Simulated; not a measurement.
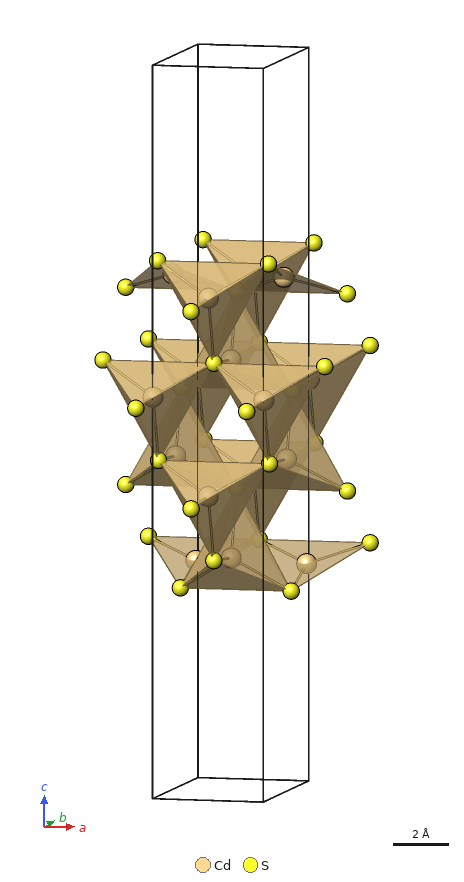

Shown here is a polyhedral view of the crystal, taken from the side at a slight tilt. The simulation cell is outlined; an atom on or near a face, edge or corner is repeated at each equivalent position. Some atoms of the next cells are drawn as well.

CdS, a = 4.20 Å, b = 6.83 Å, c = 27.12 Å, α = 90.00°, β = 90.00°, γ = 90.00°.

Electronic-structure method: DFT PBE, scalar-relativistic, plane waves, PAW. Parameters: a kinetic-energy cutoff of 420 eV, a 6×4×1 k-point mesh, Gaussian smearing of 0.05 eV, no spin polarisation.

What is the band gap, if any?

A semiconductor at this level, with a gap of 1.36 eV on the k-mesh (the true edges may lie between mesh points, so the gap can be somewhat smaller).

The structure was taken from a structure based on an entry of the Materials Project, from which, or from its relaxed cell, a slab was cut. The atoms were relaxed in a fixed cell with DFT PBE, scalar-relativistic, plane waves, PAW.

The PBE relaxation behind this (16 atoms in its input) needed 1.8 min of wall time on 4 threads of Intel Xeon 6975P-C (Granite Rapids), with a peak memory of 2.4 GiB. The host was shared, and the program was a development build.
